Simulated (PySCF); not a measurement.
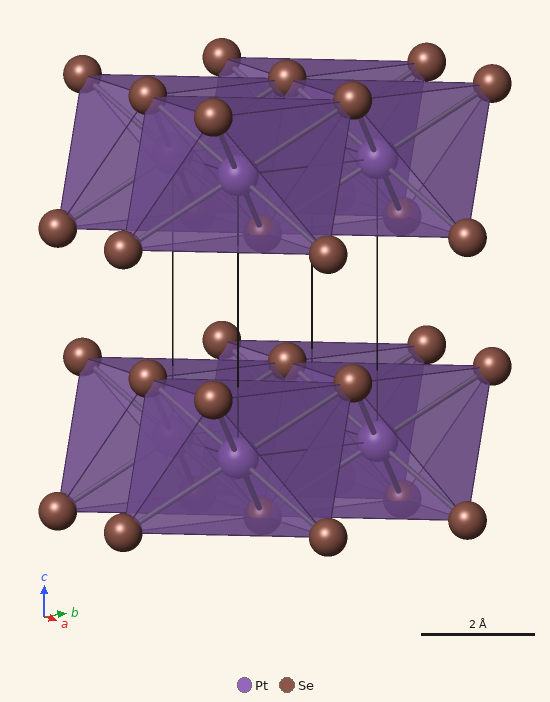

The structure (polyhedral view of the cell of the calculation, seen slightly off an axis; polyhedra are completed across the faces of the cell).

# Density-of-states run of PtSe₂ (part 1 of 2)

The run: density-of-states run of PtSe₂ (P-3m1, 3 atoms in the cell). Method and program: Kohn-Sham DFT of a periodic cell in Gaussian orbitals, PBE, DZVP-MOLOPT-SR/GTH-PBE, no spin polarisation (PySCF 2.14.0).

The structure derives from an entry of the Crystallography Open Database.

Input
```python
import json
import numpy as np
from pyscf.pbc import gto, scf, dft, df

cell = gto.Cell()
cell.a = '''
  3.7240000000    0.0000000000    0.0000000000
 -1.8620000000    3.2250786037    0.0000000000
  0.0000000000    0.0000000000    5.0620000000'''
cell.atom = '''
Pt   0.0000000000    0.0000000000    0.0000000000
Se   1.8620000002    1.0750262011    3.7965000000
Se  -0.0000000002    2.1500524026    1.2655000000'''
cell.unit = 'A'
cell.basis = {'Pt': 'DZVP-MOLOPT-SR-GTH-q18', 'Se': 'DZVP-MOLOPT-SR-GTH-q6'}
cell.pseudo = {'Pt': 'GTH-PBE-q18', 'Se': 'GTH-PBE-q6'}
cell.ke_cutoff = 108  # hartree
cell.exp_to_discard = 0.02
cell.precision = 1e-08
cell.space_group_symmetry = True
cell.symmorphic = False
cell.max_memory = 5880  # MB
cell.verbose = 4
cell.build()

res = {}
kpts = cell.make_kpts([8, 8, 5], space_group_symmetry=True, time_reversal_symmetry=True)
cell.space_group_symmetry = False  # the mesh holds the operations; no search on the supercells of the integral code
mf = dft.KRKS(cell, kpts, xc='pbe')
mf = mf.multigrid_numint()
mf = mf.smearing(sigma=0.00183747, method='fermi')  # hartree
mf.conv_tol = 1e-07
mf.max_cycle = 60

mf.kernel()
res.update(converged=bool(mf.converged), e_tot=mf.e_tot, nelec=cell.nelectron, nao=cell.nao, mesh=list(map(int, cell.mesh)), a=cell.lattice_vectors().tolist(), coords=cell.atom_coords().tolist(),
           mo_energy=[np.real(x).tolist() for x in mf.mo_energy], mo_occ=[np.real(x).tolist() for x in mf.mo_occ])
res.update(e_free=mf.e_free, e_zero=mf.e_zero)
res.update(kpts=kpts.kpts_scaled_ibz.tolist(), weights=kpts.weights_ibz.tolist())
res['parts'] = {k: float(np.real(v)) for k, v in mf.scf_summary.items() if np.isscalar(v)}
json.dump(res, open('results.json', 'w'))
if not mf.converged:
    raise SystemExit('SCF not converged')

print('levels (eV)')
for i, kp in enumerate(res['kpts'][:40]):
    print('k %7.4f %7.4f %7.4f  ' % tuple(kp), ' '.join('%.3f' % (x * 27.211386) for x in res['mo_energy'][i][:20]))

mf = mf.to_khf()  # unfold to the whole mesh
kpts = mf.kpts
# Mulliken populations
dm, s = np.asarray(mf.make_rdm1()), np.asarray(mf.get_ovlp())
sites = cell.aoslice_by_atom()[:, 2:]
tot = np.einsum('kij,kji->i', dm, s).real / len(kpts)
res['mulliken'] = [cell.atom_charge(i) - tot[a0:a1].sum() for i, (a0, a1) in enumerate(sites)]
print('Mulliken charges', np.round(res['mulliken'], 5))

# density of states, Gaussians of 0.15 eV
e = np.asarray(mf.mo_energy).real.reshape(1, -1) * 27.211386
ef = mf.get_fermi()
ef = np.max(ef) * 27.211386
x = np.arange(-15, 10.01, 0.1) + round(ef, 1)
dos = np.exp(-((x[:, None, None] - e) / 0.15) ** 2 / 2).sum(-1).T / (0.15 * np.sqrt(2 * np.pi) * len(kpts)) * 2
res.update(dos_e=x.tolist(), dos=dos.tolist())
for a, b in zip(x[::5], dos.T[::5]):
    print('%8.2f' % a, ' '.join('%9.4f' % y for y in b))

# density on a uniform mesh
grids = dft.gen_grid.UniformGrids(cell)
grids.mesh = [21, 21, 27]
grids.build()
ni = dft.numint.KNumInt()
rho = [ni.get_rho(cell, x, grids, kpts) for x in [dm]]
np.save('rho.npy', np.reshape(rho, (-1, *grids.mesh)))
res['done'] = True
json.dump(res, open('results.json', 'w'))
```

Command:
```bash
OMP_NUM_THREADS=4 python -u run.py > log
```

Output
```
Discarded 0 diffused primitive functions, 0 contracted functions

PySCF version 2.14.0

[INPUT] verbose = 4
[INPUT] num. atoms = 3
[INPUT] num. electrons = 30
[INPUT] charge = 0
[INPUT] spin (= nelec alpha-beta = 2S) = 0
[INPUT] symmetry False subgroup None
[INPUT] Mole.unit = A
[INPUT] Symbol           X                Y                Z      unit          X                Y                Z       unit  Magmom
[INPUT]  1 Pt     0.000000000000   0.000000000000   0.000000000000 AA    0.000000000000   0.000000000000   0.000000000000 Bohr   0.0
[INPUT]  2 Se     1.862000000200   1.075026201100   3.796500000000 AA    3.518670044318   2.031505096811   7.174345231911 Bohr   0.0
[INPUT]  3 Se    -0.000000000200   2.150052402600   1.265500000000 AA   -0.000000000378   4.063010194377   2.391448410637 Bohr   0.0

nuclear repulsion = -89.7994828395151
number of shells = 10
number of NR pGTOs = 168
number of NR cGTOs = 52
basis = {'Pt': 'DZVP-MOLOPT-SR-GTH-q18', 'Se': 'DZVP-MOLOPT-SR-GTH-q6'}
ecp = {}
lattice vectors  a1 [7.037340088, 0.000000000, 0.000000000]
                 a2 [-3.518670044, 6.094515291, 0.000000000]
                 a3 [0.000000000, 0.000000000, 9.565793643]
dimension = 3
low_dim_ft_type = None
Cell volume = 410.269
exp_to_discard = 0.02
rcut = 25.73945711839878 (nimgs = [5 5 3])
precision = 1e-08
pseudo = {'Pt': 'GTH-PBE-q18', 'Se': 'GTH-PBE-q6'}
ke_cutoff = 108
    = [35 35 47] mesh (57575 PWs)
[Cell] Point group symbol:  -3m
time reversal: False
k-points in IBZ                         weights
  0:  0.000000,  0.000000,  0.000000    1/320
  1:  0.000000,  0.000000,  0.600000    2/320
  2:  0.000000,  0.000000,  0.800000    2/320
  3:  0.500000,  0.500000,  0.000000    3/320
  4:  0.500000,  0.500000,  0.600000    6/320
  5:  0.500000,  0.500000,  0.800000    6/320
  6:  0.625000,  0.375000,  0.000000    6/320
  7:  0.625000,  0.375000,  0.200000    6/320
  8:  0.625000,  0.375000,  0.400000    6/320
  9:  0.625000,  0.375000,  0.600000    6/320
 10:  0.625000,  0.375000,  0.800000    6/320
 11:  0.750000,  0.250000,  0.000000    6/320
 12:  0.750000,  0.250000,  0.200000    6/320
 13:  0.750000,  0.250000,  0.400000    6/320
 14:  0.750000,  0.250000,  0.600000    6/320
 15:  0.750000,  0.250000,  0.800000    6/320
 16:  0.750000,  0.625000,  0.000000    6/320
 17:  0.750000,  0.625000,  0.600000    12/320
 18:  0.750000,  0.625000,  0.800000    12/320
 19:  0.750000,  0.750000,  0.000000    6/320
 20:  0.750000,  0.750000,  0.600000    12/320
 21:  0.750000,  0.750000,  0.800000    12/320
 22:  0.875000,  0.125000,  0.000000    6/320
 23:  0.875000,  0.125000,  0.200000    6/320
 24:  0.875000,  0.125000,  0.400000    6/320
 25:  0.875000,  0.125000,  0.600000    6/320
 26:  0.875000,  0.125000,  0.800000    6/320
 27:  0.875000,  0.625000,  0.000000    12/320
 28:  0.875000,  0.625000,  0.200000    12/320
 29:  0.875000,  0.625000,  0.400000    12/320
 30:  0.875000,  0.625000,  0.600000    12/320
 31:  0.875000,  0.625000,  0.800000    12/320
 32:  0.875000,  0.750000,  0.000000    12/320
 33:  0.875000,  0.750000,  0.200000    12/320
 34:  0.875000,  0.750000,  0.400000    12/320
 35:  0.875000,  0.750000,  0.600000    12/320
 36:  0.875000,  0.750000,  0.800000    12/320
 37:  0.875000,  0.875000,  0.000000    6/320
 38:  0.875000,  0.875000,  0.600000    12/320
 39:  0.875000,  0.875000,  0.800000    12/320

******** <class 'pyscf.pbc.scf.smearing.SmearingKsymAdaptedKRKS'> ********
method = SmearingKsymAdaptedKRKS
initial guess = minao
damping factor = 0
level_shift factor = 0
DIIS = <class 'pyscf.scf.diis.CDIIS'>
diis_start_cycle = 1
diis_space = 8
diis_damp = 0
SCF conv_tol = 1e-07
SCF conv_tol_grad = None
SCF max_cycles = 60
direct_scf = True
direct_scf_tol = 1e-13

******** PBC SCF flags ********
N kpts (BZ) = 320
N kpts (IBZ) = 40
Exchange divergence treatment (exxdiv) = ewald
    madelung (= occupied orbital energy shift) = 0.05614061448234506
    Total energy shift due to Ewald probe charge = -1/2 * Nelec*madelung = -0.842109217235
DF object = <pyscf.pbc.df.fft.FFTDF object>
XC functionals = pbe
small_rho_cutoff = 0
Uniform grid, mesh = [35 35 47]
Set gradient conv threshold to 0.000316228
nelec by numeric integration = 30.00000000000189
init E= -136.589131274685
    sigma = 0.00183747  Optimized mu = 0.418007290448  entropy = 0.158911812743
nelec by numeric integration = 29.999999999954564
    Total E(T) = -138.996632401818  Free energy = -138.996924397506  E0 = -138.996778399662
cycle= 1 E= -138.996632401818  delta_E= -2.41  |g|= 2.84  |ddm|= 31.5
    sigma = 0.00183747  Optimized mu = 0.489417754428  entropy = 0.000107045341728
nelec by numeric integration = 30.00000000002999
    Total E(T) = -138.065015796412  Free energy = -138.065015993104  E0 = -138.065015894758
cycle= 2 E= -138.065015796412  delta_E= 0.932  |g|= 10.1  |ddm|= 18.6
    sigma = 0.00183747  Optimized mu = 0.423351107302  entropy = 0.167450665738
nelec by numeric integration = 29.999999999958856
    Total E(T) = -139.060209771206  Free energy = -139.06051745678  E0 = -139.060363613993
cycle= 3 E= -139.060209771206  delta_E= -0.995  |g|= 1.69  |ddm|=   16
    sigma = 0.00183747  Optimized mu = 0.426964210162  entropy = 0.0859353257645
nelec by numeric integration = 29.999999999946763
    Total E(T) = -139.083723186409  Free energy = -139.083881089993  E0 = -139.083802138201
cycle= 4 E= -139.083723186409  delta_E= -0.0235  |g|= 0.447  |ddm|=  4.4
    sigma = 0.00183747  Optimized mu = 0.426095270604  entropy = 0.08709301707
nelec by numeric integration = 29.999999999946937
    Total E(T) = -139.08555843381  Free energy = -139.085718464616  E0 = -139.085638449213
cycle= 5 E= -139.08555843381  delta_E= -0.00184  |g|= 0.128  |ddm|= 0.749
    sigma = 0.00183747  Optimized mu = 0.426277803797  entropy = 0.0983771966059
nelec by numeric integration = 29.999999999946283
    Total E(T) = -139.085723645575  Free energy = -139.085904410723  E0 = -139.085814028149
cycle= 6 E= -139.085723645575  delta_E= -0.000165  |g|= 0.00784  |ddm|= 0.386
    sigma = 0.00183747  Optimized mu = 0.426159377596  entropy = 0.0983438539085
nelec by numeric integration = 29.999999999946297
    Total E(T) = -139.085724292908  Free energy = -139.08590499679  E0 = -139.085814644849
cycle= 7 E= -139.085724292908  delta_E= -6.47e-07  |g|= 0.000677  |ddm|= 0.0151
    sigma = 0.00183747  Optimized mu = 0.426173728763  entropy = 0.0984375293358
nelec by numeric integration = 29.999999999946283
    Total E(T) = -139.085724126876  Free energy = -139.085905002883  E0 = -139.085814564879
cycle= 8 E= -139.085724126876  delta_E= 1.66e-07  |g|= 3.39e-05  |ddm|= 0.00342
    sigma = 0.00183747  Optimized mu = 0.426173746789  entropy = 0.0984396336573
nelec by numeric integration = 29.99999999994629
    Total E(T) = -139.085724123022  Free energy = -139.085905002895  E0 = -139.085814562959
cycle= 9 E= -139.085724123022  delta_E= 3.85e-09  |g|= 5.15e-06  |ddm|= 9.12e-05
    sigma = 0.00183747  Optimized mu = 0.426173658804  entropy = 0.098441474875
```

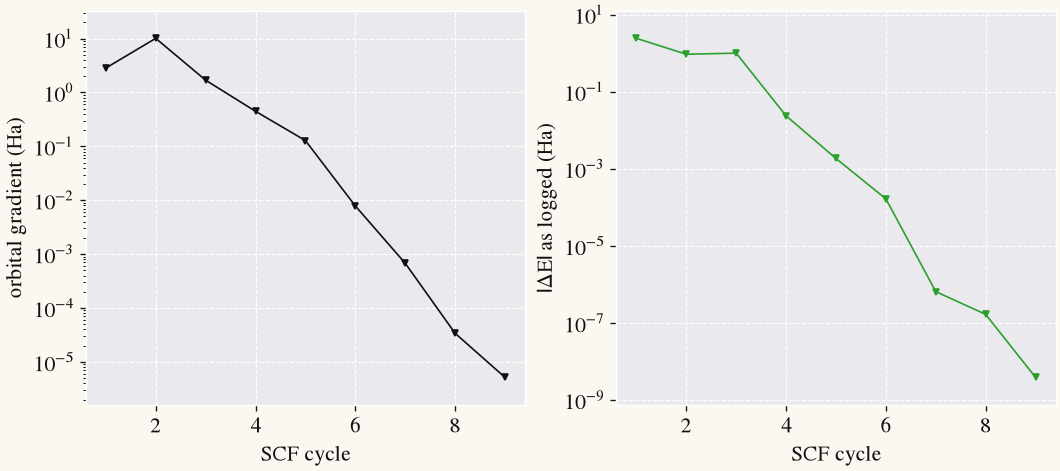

Convergence of the self-consistent field: orbital gradient and size of the energy change against the SCF cycle. The residual comes down, with one marked jump up, by a factor of about 4, at step 2.

```
nelec by numeric integration = 29.99999999994629
    Total E(T) = -139.085724119635  Free energy = -139.085905002892  E0 = -139.085814561263
Extra cycle  E= -139.085724119635  delta_E= 3.39e-09  |g|= 2.05e-05  |ddm|= 6.33e-05
converged SCF energy = -139.085724119635
levels (eV)
k  0.0000  0.0000  0.0000   -87.696 -42.634 -42.634 -42.518 -4.195 -1.368 4.330 5.017 5.017 7.525 7.525 9.000 10.421 10.421 11.961 13.004 13.004 15.854 16.075 19.558
k  0.0000  0.0000  0.6000   -87.696 -42.634 -42.634 -42.518 -3.713 -2.327 5.062 5.062 5.856 7.495 7.495 8.706 9.995 10.037 10.037 13.767 13.767 16.856 17.889 18.710
k  0.0000  0.0000  0.8000   -87.696 -42.634 -42.634 -42.518 -4.050 -1.712 4.848 5.034 5.034 7.513 7.513 8.957 10.262 10.262 11.102 13.293 13.293 16.335 16.744 19.225
k  0.5000  0.5000  0.0000   -87.699 -42.646 -42.637 -42.517 -2.346 -2.263 4.167 5.700 6.201 7.244 7.819 7.946 8.043 8.140 8.568 12.229 13.898 16.418 18.082 19.345
k  0.5000  0.5000  0.6000   -87.699 -42.646 -42.637 -42.517 -2.458 -2.043 3.860 5.515 5.671 6.651 8.016 8.028 8.324 8.554 9.956 12.666 13.119 15.928 17.881 19.982
k  0.5000  0.5000  0.8000   -87.699 -42.646 -42.637 -42.517 -2.413 -2.155 4.056 5.623 5.927 6.975 7.950 8.021 8.185 8.244 9.048 12.746 13.393 15.875 17.669 20.448
k  0.6250  0.3750  0.0000   -87.698 -42.644 -42.637 -42.517 -2.888 -1.918 4.662 5.637 5.911 6.459 7.388 7.855 8.751 8.842 9.206 12.464 13.732 16.394 18.410 19.691
k  0.6250  0.3750  0.2000   -87.699 -42.644 -42.637 -42.517 -2.729 -2.107 4.693 5.636 5.881 6.531 7.341 7.973 8.455 8.947 8.983 13.444 13.519 16.189 18.122 20.274
```
